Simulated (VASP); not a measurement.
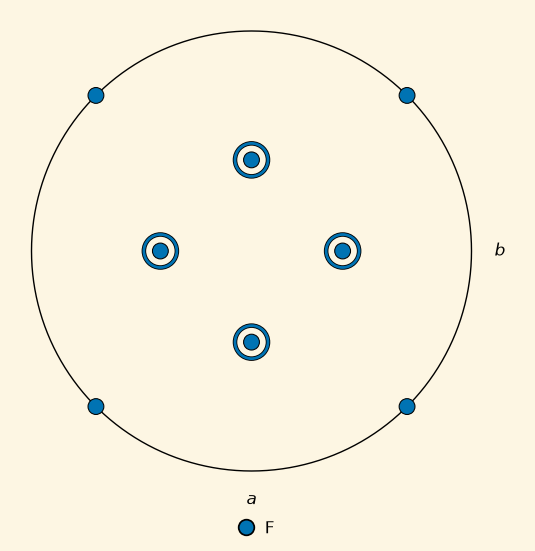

Crystal: KNiF3, an entry of the Crystallography Open Database, as set up for an electronic-structure calculation. Directions from one potassium atom at (0, 0, 0) to its bonded neighbours, in stereographic projection down c (filled: above the plane of the page or in it, open: below). Symmetry computed with spglib at a tolerance of 0.002 Å; standard conventional cell.

Neighbours are counted up to 3.17 Å for F; other elements are left out.

```
Ni K F
1.0
     4.00000    0.00000    0.00000
     0.00000    4.00000    0.00000
     0.00000    0.00000    4.00000
Ni K F
1 1 3
Cartesian
  2.0000 2.0000 2.0000
  0.0000 0.0000 0.0000
  2.0000 0.0000 2.0000
  0.0000 2.0000 2.0000
  2.0000 2.0000 0.0000
```

> How many neighbours are there, and at what angles?

12: 12 F at 2.83 Å. Angles between bonds: 60° (24×), 90° (12×), 120° (24×), 180° (6×).

> What is the site's symmetry in the crystal?

Point group m-3m (Oh), order 48: three fourfold axes, four threefold axes, six twofold axes, nine mirror planes, an inversion centre. In No. 221, Pm-3m this is Wyckoff position 1a.

Timing: the PBEsol single point behind this (5 atoms in its input) needed 30 s (wall time) on 2 MPI ranks of Intel Xeon 6975P-C (Granite Rapids). Command: `mpirun -np 2 vasp_std > vasp.out`. The host was shared with other jobs, which can slow a run.
